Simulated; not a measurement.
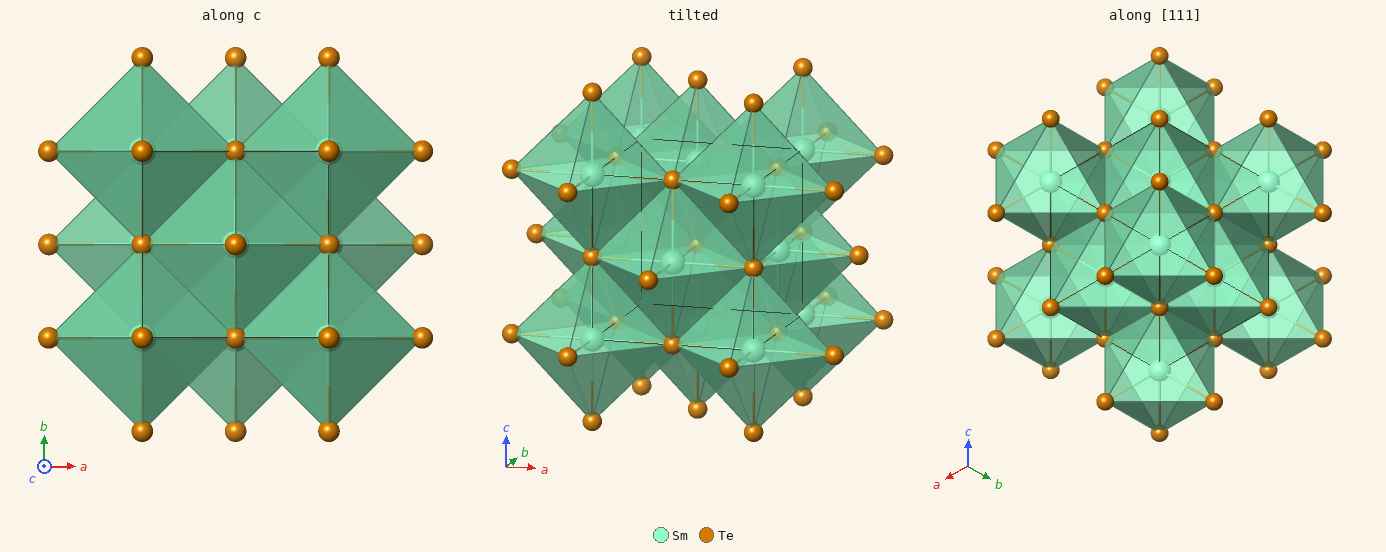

Polyhedral drawing of the structure, looking along the c axis, slightly off an axis and along [111]. Thin lines show the conventional unit cell, with boundary atoms drawn in all their periodic places. Some neighbours outside the box are added.

The lattice constants are a = 6.48 Å, b = 6.48 Å, c = 6.48 Å, α = 90.00°, β = 90.00°, γ = 90.00°.

Counted as bonded: Sm–Te up to 4.08 Å (cut-off distances).

The composition is SmTe.

Question: What kind of lattice is this?

Answer: Face-centred cubic.

Question: What space-group symmetry does the structure have?

Answer: Fm-3m (No. 225), with Sm on 4a and Te on 4b.

Question: Which known structure type is this?

Answer: Rock salt (NaCl type).

Question: What does the coordination shell of Te look like?

Answer: Each Te has six Sm in an octahedral arrangement at about 3.2 Å.

Question: What kind of network do the bonds form?

Answer: The bonds build a three-dimensional framework.

Question: What polyhedra appear, and what do they share?

Answer: The polyhedra are SmTe6 octahedra; they share corners and edges.

Origin of the cell: a structure as deposited in the Crystallography Open Database. The cell was then strained or its atoms displaced on purpose. It was run through an electronic-structure code as a DFT input.

Time and hardware: the run behind this (2 atoms in its input) needed 70 s of wall time on one thread (processor not recorded). Command: `dft run input.yaml --threads 1 --pin off --max-ram 3072MiB --backend cpu --events-out ev --progress --plain --runs-dir out`. The program was a development build.
